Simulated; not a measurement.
```xyz
33
Lattice="5.4711 -5.4711 -5.4711 -5.4711 -5.4711 5.4711 -5.4711 5.4711 -5.4711" Properties=species:S:1:pos:R:3 pbc="T T T"
Al   -2.6377   -0.0860   -2.6383
Al   -2.6380   -2.6388   -0.0861
Al   -2.7869   -5.5144    2.6407
Al   -5.5134    2.6405   -2.7875
Al   -2.7868    2.6404   -5.5141
Al   -0.1012   -5.4660   -5.4659
Al   -5.5133   -2.7878    2.6407
Al    2.6412   -5.5142   -2.7875
Al   -5.0387   -5.0396   -5.0394
Al   -2.7237   -2.7250   -5.6876
Al   -2.7239   -5.6879   -2.7246
Al   -0.0855   -2.6387   -2.6384
Al    2.6412   -2.7878   -5.5139
Al   -5.4651   -0.1021   -5.4657
Al   -5.6869   -2.7251   -2.7245
Al   -5.4652   -5.4659   -0.1019
P    -4.1696    1.2923   -1.3990
P    -4.1697   -1.3991    1.2924
P    -4.0934   -4.0943    3.9724
P    -1.3387   -1.3396   -6.9522
P    -4.0934    3.9723   -4.0942
P    -1.5309   -4.0115   -4.0110
P    -1.3387   -6.9525   -1.3393
P     1.2932   -4.1705   -1.3990
P     3.9731   -4.0944   -4.0942
P    -4.0103   -1.5320   -4.0110
P    -4.0103   -4.0115   -1.5316
P    -1.1691   -1.1699   -1.1696
P     1.2930   -1.3991   -4.1703
P    -1.3984   -4.1705    1.2926
P    -6.9515   -1.3397   -1.3395
P    -1.3984    1.2923   -4.1701
B    -3.6622   -3.6631   -3.6628
```

Theory: DFT PBEsol, scalar-relativistic, plane waves, PAW.

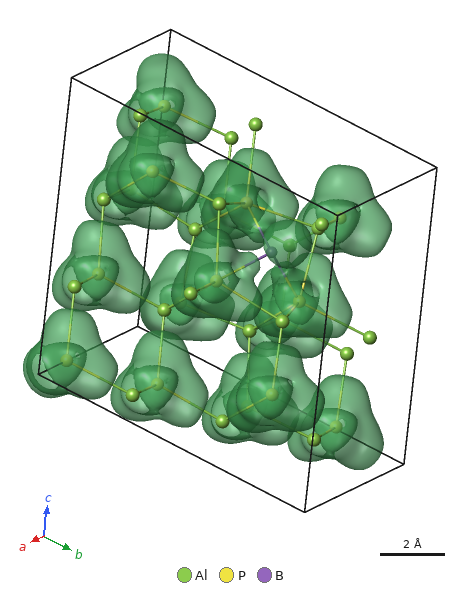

Al16BP16 (cell charge +1, with a compensating background) (cell with a defect). Isosurface of the ELF at 0.7 (green), seen slightly off an axis. Core shells and regions of very low density are left out. Sticks mark near contacts.

In a PAW calculation such maps are meaningful between the atoms, not at the nuclei.

Q: What do the ELF domains correspond to?

A: The surface consists of 16 regions on P in which the atom's valence shell and bonds are merged and one region wrapped around B (its valence shell), counted in one cell of 33 atoms. Regions shared between cells count once.

Values along the shortest contacts:
B–P (2.19 Å): the ELF peaks at about 0.80 between the atoms. Al–P (2.32 Å): the ELF peaks at about 0.95 between the atoms, as expected for a shared electron pair.

A run of the PBEsol relaxation behind this (33 atoms in its input) took 1.9 min of wall time on 4 threads of Intel Xeon Platinum 8259CL (Skylake/Cascade Lake), with a peak memory of 1.6 GiB. The command was `dft run input.yaml --threads 4 --pin off --max-ram 8192MiB --backend cpu --events-out ev --progress --plain --runs-dir out`. The host was shared, so the time is rough. The program was a development build.
